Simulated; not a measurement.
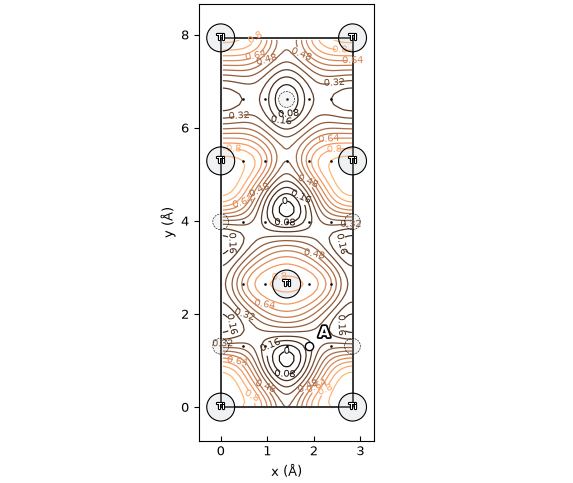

Cl on a Ti(110) slab cut from the P6/mmm phase, its upper half relaxed before the scan (9 atoms of substrate and one adsorbate in a 1 × 1 cell). Cl is moved over the surface cell; relaxed at each place: the height of the adsorbate's atoms; substrate rigid; the origin of the map has the adsorbate above Ti8. Places are given modulo a cell vector. The map is drawn in real space over the plane of the surface. The scan uses a 6 × 6 grid; 16 points were computed and 20 follow by symmetry. All energies are given in eV relative to the lowest grid point. With one adsorbate in each 1 × 1 cell, its nearest image is 2.8 Å away, so neighbouring adsorbates interact. Level of theory: DFT PBE, scalar-relativistic, plane waves, PAW. Settings: cutoff 420 eV, k-mesh 9×4×1, gaussian smearing 0.1 eV, no spin polarisation.

Drawn: contour lines labelled in eV, dots at the grid points, labelled circles for the atoms of the top layer and small ones for the second layer, the outline of one cell of the plane, the point A. Between grid points the surface is interpolated.

> Which way does the force act at A, and how strong is it?

A, at (4/6, 1/6) of the cell vectors, is not a stationary point. The computed force is 0.48 eV/Å in the plane, pointing down and left in the picture (components −0.44 and −0.19 eV/Å).

PAW datasets: the set soft_1.

A run of the calculation behind this (10 atoms in its input) took 7.3 min of wall time on 4 threads of Intel Xeon 6975P-C (Granite Rapids). Command: `dft run input.yaml --threads 4 --pin off --max-ram 12288MiB --backend cpu --events-out ev --progress --plain --runs-dir out`. The host was shared, so the time is rough. The program was a development build.
